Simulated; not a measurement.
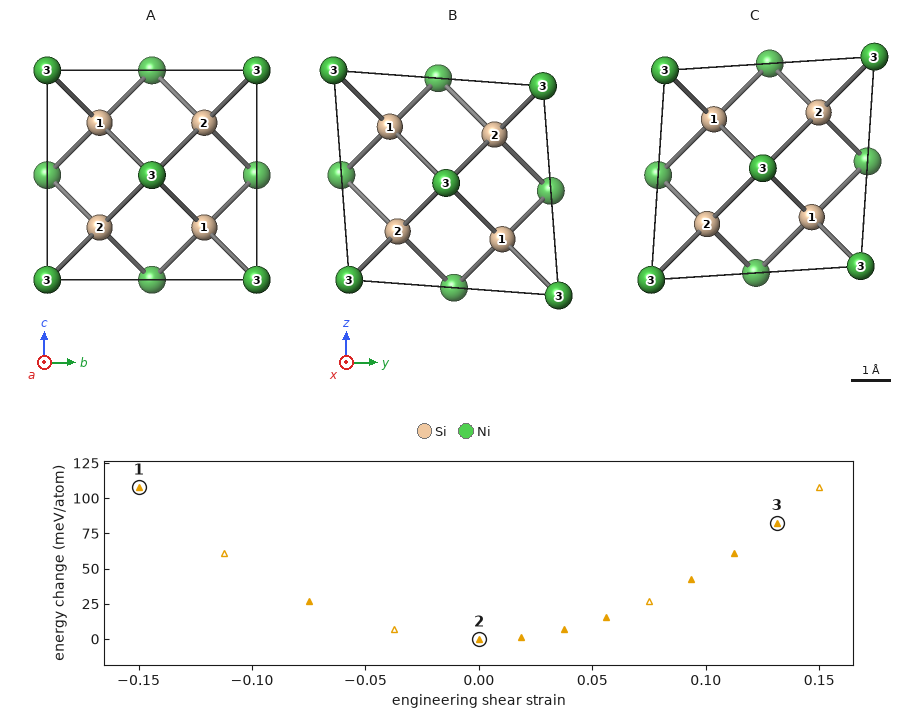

Energy scan for a crystal of Si2Ni (Fm-3m), in which the cell is strained in shear in the yz plane, with the atoms kept at their fractional coordinates. x, y and z are the Cartesian axes of the input. The frames are shuffled; the numbered points of the plot belong to them. Hollow markers are points alike by symmetry, not computed again. The picture is a ball-and-stick view of the conventional cell (4 times the calculation's cell), seen along the a axis. Lengths and directions refer to the drawn axes.

Level of theory: DFT PBEsol, scalar-relativistic, plane waves, PAW. Set-up: plane-wave cutoff 420 eV; k-point mesh 16 × 16 × 16; occupations gaussian; smearing width 0.15 eV; no spin polarisation. Energies (free energies at the smearing named) are counted from the relaxed crystal.

### Which frame belongs to which numbered point?

Point 1 is frame B (the strain −0.15, 107.9 meV/atom); 2 is frame A (the strain 0.00, 0.0 meV/atom); 3 is frame C (the strain 0.1312, 82.7 meV/atom). The lowest computed point lies at the strain 0.00 (0.0 meV/atom). At the ends of the scan the energy is 107.9 meV/atom (−0.15) and 107.9 meV/atom (0.15). The distortion takes the space group from Fm-3m to Immm. At the strain −0.15 the cell of the drawing goes b 5.391 → 5.407 Å, c 5.391 → 5.407 Å, α 90.0° → 98.6°.

Time and hardware: 9 of the runs behind this (PBEsol single point; inputs of 3 atoms) took 5.3 to 29 s of wall time each (median 21 s), on one thread of Intel Xeon Platinum 8259CL (Skylake/Cascade Lake). Launch command: `dft run input.yaml --threads 1 --pin off --max-ram 2560MiB --backend cpu --events-out ev --progress --plain --runs-dir out`. The hosts were shared, so the times are rough. The program was a development build.
